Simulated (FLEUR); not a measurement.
# InSe: 6 runs along one coordinate

System: InSe (4 atoms in the cell).
Method: Kohn-Sham DFT of a periodic cell, PBE, all-electron, no spin polarisation (FLEUR MaX-R8.1 (patched build s14)).

The 6 runs differ only in the geometry, by an even scaling of the cell at fixed fractional positions. The structure derives from an entry of the Crystallography Open Database.

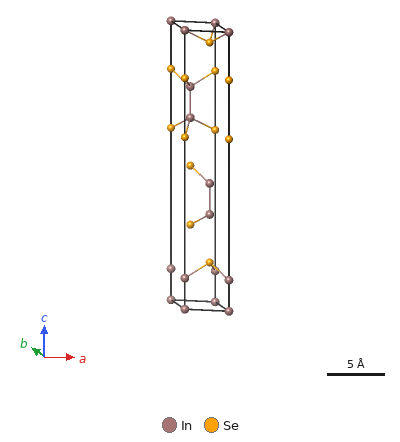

Figure 1. The structure of run 4 (ball-and-stick view of the cell 3 times as large as that of the calculation, set on its symmetry axes, seen slightly off an axis).

### Input of run 4
```
<?xml version="1.0" encoding="UTF-8" standalone="no"?>
<fleurInput fleurInputVersion="0.39">
   <comment>
      InSe                                                                                                
   </comment>
   <calculationSetup>
      <cutoffs Kmax="3.8" Gmax="11.8" GmaxXC="11.8" numbands="0"/>
      <scfLoop itmax="60" minDistance="0.00001" maxIterBroyd="15" imix="Anderson" alpha="0.05" precondParam="0.0" spinf="2.0"/>
      <coreElectrons ctail="T" frcor="F" kcrel="0" coretail_lmax="0"/>
      <xcFunctional name="pbe" relativisticCorrections="F"/>
      <magnetism jspins="1"/>
      <soc l_soc="F" theta="0.0" phi="0.0" spav="F"/>
      <expertModes spex="0" secvar="F"/>
      <geometryOptimization l_f="T" forcealpha="1.0" forcemix="BFGS" epsdisp="0.0005" epsforce="0.0002"/>
      <ldaU l_linMix="F" mixParam="0.05" spinf="1.0"/>
   </calculationSetup>
   <cell>
      <bzIntegration valenceElectrons="74.0" mode="hist" fermiSmearingEnergy="0.00183747">
         <kPointListSelection listName="default-1"/>
         <!-- k-points included here -->
         <xi:include xmlns:xi="http://www.w3.org/2001/XInclude" href="kpts.xml"> </xi:include>
      </bzIntegration>
      <!-- symmetry operations included here -->
      <xi:include xmlns:xi="http://www.w3.org/2001/XInclude" href="sym.xml"> </xi:include>
      <bulkLattice scale="1.0">
         <bravaisMatrix>
            <row-1>    3.7794522491999998     2.1820677735041651    15.9492884916239976</row-1>
            <row-2>   -3.7794522491999998     2.1820677735041651    15.9492884916239976</row-2>
            <row-3>    0.0000000000000000    -4.3641355470083303    15.9492884916239976</row-3>
         </bravaisMatrix>
      </bulkLattice>
   </cell>
   <atomSpecies>
      <species name="Indium (In)" element="In" atomicNumber="49">
         <mtSphere radius="2.3" gridPoints="783" logIncrement="0.016"/>
         <atomicCutoffs lmax="9" lnonsphr="7"/>
         <electronConfig flipSpins="F">
            <coreConfig>(1s1/2) (2s1/2) (2p1/2) (2p3/2) (3s1/2) (3p1/2) (3p3/2) (3d3/2) (3d5/2)</coreConfig>
            <valenceConfig>(4s1/2) (4p1/2) (4p3/2) (5s1/2) (4d3/2) (4d5/2) (5p1/2) (5p3/2)</valenceConfig>
            <stateOccupation state="(5p1/2)" spinUp="0.166667" spinDown="0.166667"/>
            <stateOccupation state="(5p3/2)" spinUp="0.333333" spinDown="0.333333"/>
         </electronConfig>
         <energyParameters s="5" p="5" d="4" f="4"/>
         <lo type="SCLO" l="0" n="4" eDeriv="0"/>
         <lo type="SCLO" l="1" n="4" eDeriv="0"/>
         <lo type="SCLO" l="1" n="4" eDeriv="1"/>
         <lo type="SCLO" l="2" n="4" eDeriv="2"/>
         <lo type="SCLO" l="3" n="4" eDeriv="2"/>
      </species>
      <species name="Selenium (Se)" element="Se" atomicNumber="34">
         <mtSphere radius="2.17" gridPoints="741" logIncrement="0.017"/>
         <atomicCutoffs lmax="9" lnonsphr="7"/>
         <electronConfig flipSpins="F">
            <coreConfig>(1s1/2) (2s1/2) (2p1/2) (2p3/2) (3s1/2) (3p1/2) (3p3/2)</coreConfig>
            <valenceConfig>(3d3/2) (3d5/2) (4s1/2) (4p1/2) (4p3/2)</valenceConfig>
            <stateOccupation state="(4p1/2)" spinUp="0.666667" spinDown="0.666667"/>
            <stateOccupation state="(4p3/2)" spinUp="1.333333" spinDown="1.333333"/>
         </electronConfig>
         <energyParameters s="4" p="4" d="4" f="4"/>
         <lo type="SCLO" l="2" n="3" eDeriv="0"/>
         <lo type="SCLO" l="0" n="4" eDeriv="2"/>
         <lo type="SCLO" l="1" n="4" eDeriv="2"/>
         <lo type="SCLO" l="3" n="4" eDeriv="2"/>
      </species>
   </atomSpecies>
   <atomGroups>
      <atomGroup species="Indium (In)">
         <relPos label="                   1">-.1114000000 -.1114000000 -.1114000000</relPos>
         <force calculate="T" relaxXYZ="TTT"/>
      </atomGroup>
      <atomGroup species="Indium (In)">
         <relPos label="                   2">.0000000000 .0000000000 .0000000000</relPos>
         <force calculate="T" relaxXYZ="TTT"/>
      </atomGroup>
      <atomGroup species="Selenium (Se)">
         <relPos label="                   3">.1719000000 .1719000000 .1719000000</relPos>
         <force calculate="T" relaxXYZ="TTT"/>
      </atomGroup>
      <atomGroup species="Selenium (Se)">
         <relPos label="                   4">.3835000000 .3835000000 .3835000000</relPos>
         <force calculate="T" relaxXYZ="TTT"/>
      </atomGroup>
   </atomGroups>
   <output dos="F" band="F" slice="F">
      <checks vchk="F" cdinf="F"/>
      <bandDOS minEnergy="-.5*Htr" maxEnergy="0.5*Htr" sigma="0.015" storeEVData="T"/>
      <vacuumDOS vacdos="F" integ="F" star="F" nstars="0" locx1="0.0" locy1="0.0" locx2="0.0" locy2="0.0" nstm="0" tworkf="0.0"/>
      <unfoldingBand unfoldBand="F" supercellX="1" supercellY="1" supercellZ="1"/>
      <plotting iplot="0" polar="F">
         <plot TwoD="T" vec1="  1.0  0.0  0.0" vec2="  0.0  1.0  0.0" vec3="  0.0  0.0  1.0" zero="  0.0  0.0  0.0" file="plot"/>
      </plotting>
      <chargeDensitySlicing numkpt="0" minEigenval="0.0" maxEigenval="0.0" nnne="0" pallst="F"/>
      <specialOutput eonly="F"/>
      <magneticCircularDichroism mcd="F" energyLo="-10.0" energyUp="0.0"/>
   </output>
  <!-- We include the file relax.xml here to enable relaxations (see documentation) -->
  <xi:include xmlns:xi="http://www.w3.org/2001/XInclude" href="relax.xml"> <xi:fallback/> </xi:include>
</fleurInput>
```

Command:
```bash
inpgen -f crystal.txt -profile fastHighL; fleur
```

Run 2 has the same physical settings and fractional positions; its lattice vectors (Å) are:
```
   1.972970    1.139095    8.325932
  -1.972970    1.139095    8.325932
   0.000000   -2.278189    8.325932
```

### Results, with one run withheld

| run | volume per atom (Å³) | free energy per atom, from the lowest run given (meV) | gap on the mesh (eV) |
| --- | --- | --- | --- |
| 1 | 27.483 | 62.22 | 0.62 |
| 2 | 28.068 | ? | ? |
| 3 | 28.652 | 23.98 | 0.50 |
| 4 | 29.237 | 11.98 | 0.44 |
| 5 | 29.822 | 4.21 | 0.39 |
| 6 | 30.406 | 0.00 | 0.34 |

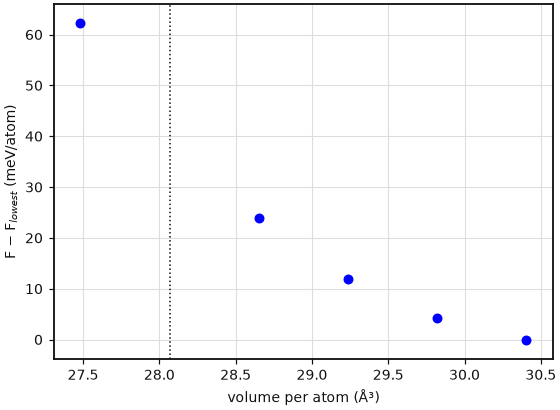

Figure 2. Free energy per atom of the runs given; the dotted line marks run 2.

What should run 2 give?

A cubic polynomial in V^(−2/3) (the Birch–Murnaghan form), fitted to the 5 runs given, misses them by at most 0.04 meV per atom. With x = V^(−2/3) − 0.10572 Å⁻², it reads F = 14.588 + 7654.1 x + 9.6084e+05 x² + 4.7796e+06 x³ (meV per atom). At run 2 it gives 40.49 meV per atom, and the run itself gives 40.60. The fit has no minimum inside this range. The gap on the mesh goes, without turning, from 0.62 eV in run 1 to 0.34 eV in run 6; run 2 has 0.56 eV. These are gaps of this functional on this mesh, which can miss the band edges; they aren't the measured gap.

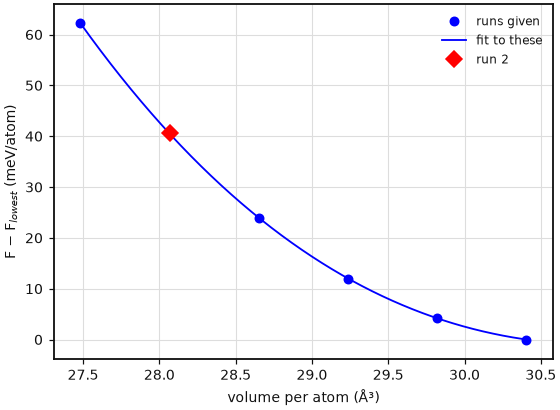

Figure 3. The fit and the withheld run.

### Output (run 2)
```
Welcome to FLEUR        (www.flapw.de)
      MaX-Release 8.1          (www.max-centre.eu)

 ========== k-point set info ==========
 Selected k-point list: default-1
 k-point list type: mesh
 8 x 8 x 8
 Number of k points: 65

 ------------Calculation Setup---------------------------
 Number of OMP-threads    :            1
 Number of basis functions:          860
 Approximate size of matrices (H+S) per k-point:         0.022 GB
 --------------------------------------------------------

 Iteration:     1   Distance:       5.78437684 me/bohr^3

 Iteration:     2   Distance:       5.27606025 me/bohr^3

 Iteration:     3   Distance:       3.21839902 me/bohr^3

 Iteration:     4   Distance:       1.65033782 me/bohr^3

 Iteration:     5   Distance:       1.23211423 me/bohr^3

 Iteration:     6   Distance:       0.48742619 me/bohr^3

 Iteration:     7   Distance:       0.39064269 me/bohr^3

 Iteration:     8   Distance:       0.06410886 me/bohr^3

 Iteration:     9   Distance:       0.01906661 me/bohr^3

 Iteration:    10   Distance:       0.01255354 me/bohr^3

 Iteration:    11   Distance:       0.00390138 me/bohr^3

 Iteration:    12   Distance:       0.00214940 me/bohr^3

 Iteration:    13   Distance:       0.00171045 me/bohr^3

 Iteration:    14   Distance:       0.00035825 me/bohr^3

 Iteration:    15   Distance:       0.00013520 me/bohr^3

 Iteration:    16   Distance:       0.00012511 me/bohr^3

 Iteration:    17   Distance:       0.00006905 me/bohr^3

 Iteration:    18   Distance:       0.00003196 me/bohr^3

 Iteration:    19   Distance:       0.00000904 me/bohr^3

 ********************************************************************
 Run finished successfully
 Stop message:
   all done
 ********************************************************************
```

Wall-clock times with 4 atoms in the input: PBE equation of state (5 runs), 7 to 8.8 min each; PBE single point, 13 min. They ran on one thread of Intel Xeon 6975P-C (Granite Rapids). Each time covers all that its run computed. The hosts were shared with other jobs.
